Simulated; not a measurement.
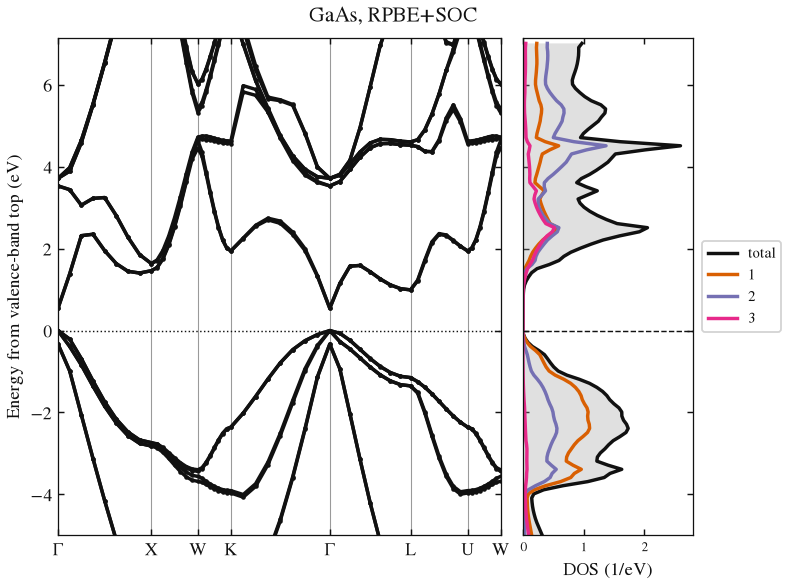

Band structure and density of states. Energies are counted from the top of the valence band. The path runs straight from each named point to the next. The partial curves are projected on atomic shells.

The material is zincblende GaAs, space group F-43m, 2 atoms in the primitive cell; cubic a = 5.654 Å.

Computed with an electronic-structure code: RPBE with D3(BJ)+ATM dispersion, all-electron LAPW, relativistic spinors, spin-orbit coupling, no magnetisation, 6×6×6 k mesh in the self-consistent step, Fermi-Dirac smearing of 0.1 eV.

> Assign each number in the legend. The candidates: As p, Ga p, Ga s.

1 is As p; 2 is Ga p; 3 is Ga s.

> Is there a gap? Give its size, its kind and where the band edges lie.

The bands leave a gap. The gap along this path is 0.54 eV and direct: both edges lie at Γ.

The density of states comes from the program's own step for it, whose mesh and broadening can differ from those of the self-consistent step. LDA, GGA and most meta-GGA functionals understate gaps. The cell is at −5 GPa in this functional.

Timing: the run behind this (2 atoms in its input) took 1.8 min of wall time on one thread of Arm Neoverse V2, with a peak memory of 0.45 GiB. Command: `dft run input.yaml --threads 1 --pin off --max-ram 2560MiB --backend cpu --events-out ev --progress --plain --runs-dir out`. The host was shared, and the program was a development build.
